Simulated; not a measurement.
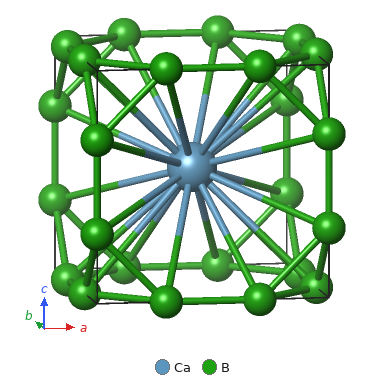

System: CaB₆, space group Pm-3m (No. 221). The picture shows the conventional cell.

The cell holds 7 atoms.

How it was computed, with an electronic-structure code: volume and cell lengths of one structure relaxed by several density functionals; plane waves with PAW datasets, Γ-centred k mesh. All runs: no spin polarisation.

```
       setting     value
   occupations  Gaussian
smearing width   0.01 eV
```

The space group named is that of the starting cell.

What does the calculation give for the volume by functional? The cases: PBE; LDA; PBE+D3(BJ).

LDA gives 9.766 Å³/atom, PBE+D3(BJ) 9.966 Å³/atom and PBE 10.194 Å³/atom.

```tsv
functional	volume (Å³/atom)	gap on the k mesh (eV)
PBE	10.194	0.065
LDA	9.766	0.034
PBE+D3(BJ)	9.966	0.068
```

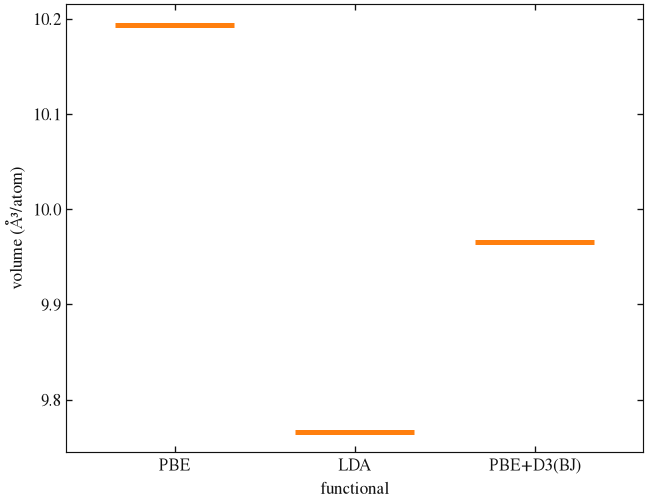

Caveats: a crossing between the sampled k points may be missed.

Wall times with 7 atoms in the input, where recorded: PBE cell relaxation, 5.5 s; PBE+D3(BJ) cell relaxation, 7.9 s; LDA cell relaxation, 10 s. They ran on 2 threads of Arm Neoverse V2. Each time covers all that its run computed. The hosts were shared, and the program was a development build.
